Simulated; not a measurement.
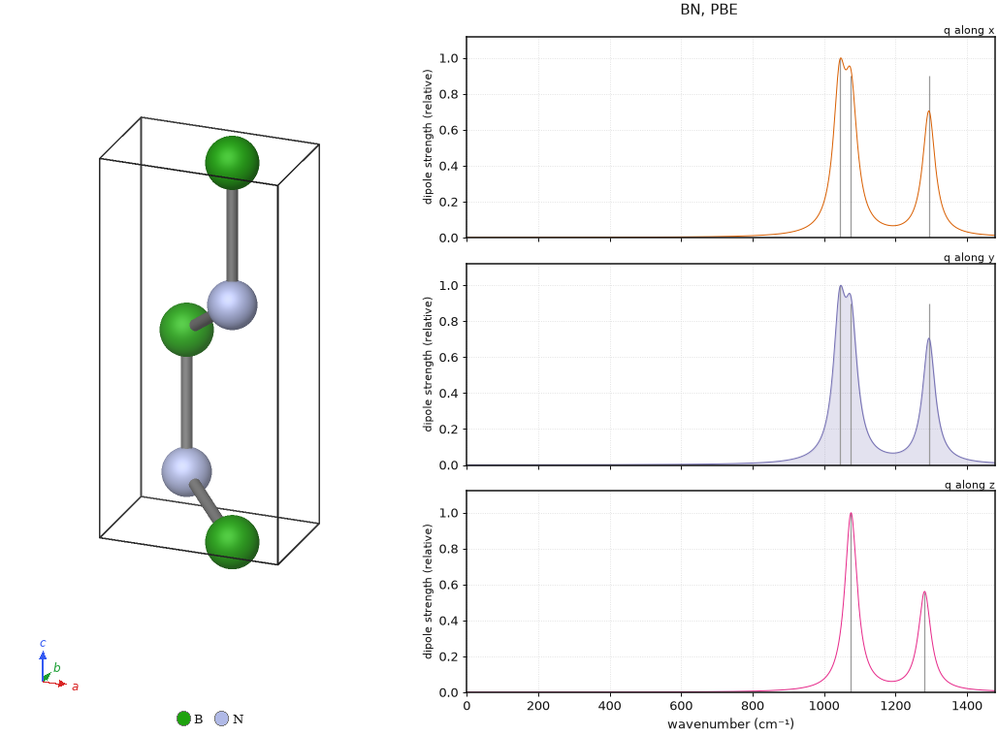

The picture above shows the polar optical modes, transverse and longitudinal, for each direction of approach to the zone centre for BN, space group P6_3mc (No. 186). Lines are broadened by Lorentzians of 42 cm⁻¹ full width; each panel is scaled to its strongest line. The conventional cell is drawn beside the plot.

Structure:
```
CELL_PARAMETERS angstrom
2.53055 0.00000 0.00000
-1.26527 2.19152 0.00000
0.00000 0.00000 4.18565
ATOMIC_POSITIONS crystal
B 0.66667 0.33333 0.99970
B 0.33333 0.66667 0.49970
N 0.66667 0.33333 0.62530
N 0.33333 0.66667 0.12530
```

How it was computed, with an electronic-structure code: optical phonons of an insulator on the approach to the zone centre along x, y and z with the field of polar modes, imaginary frequencies are negative; plane waves with PAW datasets. Level: PBE, no spin polarisation.

wave cutoff 420 eV; k mesh 12×12×6; occupations fixed; pressure 11 GPa.

### Where do the polar lines stronger than 2 % of the strongest lie for each direction?

Along x the polar lines lie at 1043.6, 1075.6, 1293.5 cm⁻¹; along y the polar lines lie at 1043.6, 1075.6, 1293.5 cm⁻¹; along z the polar lines lie at 1075.6, 1281.6 cm⁻¹.

The PBE phonon run behind this took 59 s on one thread of AMD EPYC 7R43 (Zen 3), with a peak memory of 0.67 GiB. Launch command: `dft run input.yaml --threads 1 --pin off --max-ram 3072MiB --backend cpu --events-out ev --progress --plain --runs-dir out`. The host was shared, so the time is rough. The program was a development build.
